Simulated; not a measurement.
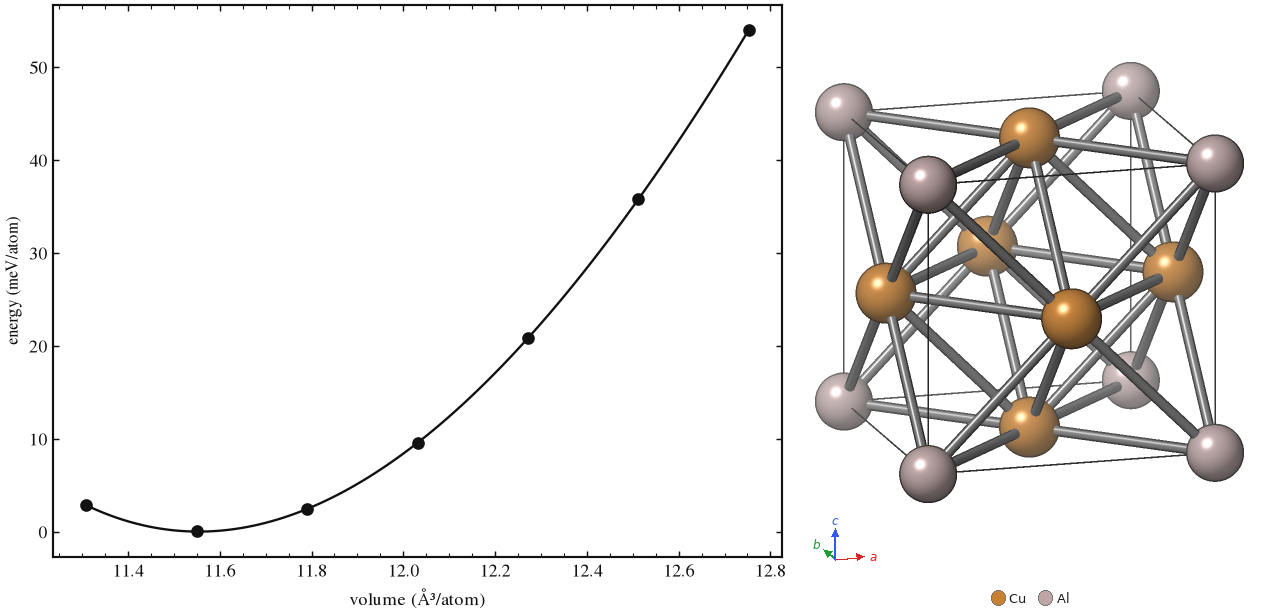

The figure shows the energy against volume for AlCu₃, space group Pm-3m (No. 221). The conventional cell is drawn beside the plot.

Cell as given: a = 3.637 Å, b = 3.637 Å, c = 3.637 Å, α = 90.00°, β = 90.00°, γ = 90.00°; 4 atoms.

How it was computed, with an electronic-structure code: plane-wave DFT, no spin polarisation; energies at scaled volumes of the given cell, shape and fractions fixed, counted from the fit's minimum, third-order Birch-Murnaghan fit. Level: LDA.

k mesh 7×7×7; occupations Fermi–Dirac; smearing width 0.05 eV; potentials built-in PAW; wave cutoff 420 eV; density cutoff 1680 eV.

How stiff is the solid, and where is its volume at rest?

Answer. A third-order Birch–Murnaghan fit gives V0 = 11.55 Å³/atom, B0 = 168 GPa and B′ = 4.7.

Time and hardware: a run of the LDA equation of state behind this (4 atoms in its input) needed 11 s of wall time on 2 threads of Arm Neoverse V2. The host was shared with other jobs. The program was a development build.
